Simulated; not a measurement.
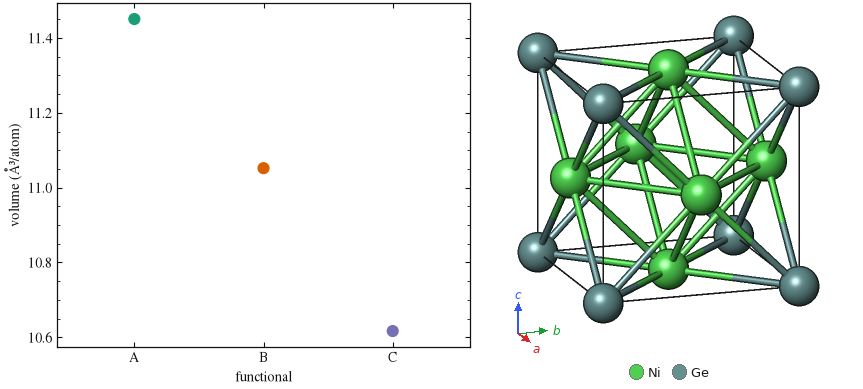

Plotted: volume by functional for Ni₃Ge, space group Pm-3m (No. 221). The labels are replaced by letters. In alphabetical order the cases are: LDA; PBE; PBE+D3(BJ). The conventional cell is drawn beside the plot.

The cell holds 4 atoms.

How it was computed, with an electronic-structure code: volume and cell lengths of one structure relaxed by several density functionals; plane waves with PAW datasets, Γ-centred k mesh. All runs: no spin polarisation.

| setting | value |
| --- | --- |
| occupations | Gaussian |
| smearing width | 0.1 eV |

The space group named is that of the starting cell.

Which letter stands for which functional?

Answer. A: PBE (11.5 Å³/atom); B: PBE+D3(BJ) (11.1 Å³/atom); C: LDA (10.6 Å³/atom).

Limits of the calculation: no spin polarisation, a magnetic state may lie lower.

Run times: 3 of the runs behind this (inputs of 4 atoms) took 36 to 82 s of wall time each, on one thread of Arm Neoverse V1 or Intel Xeon Platinum 8175M (Skylake/Cascade Lake). The hosts were shared, so the times are rough. The program was a development build.
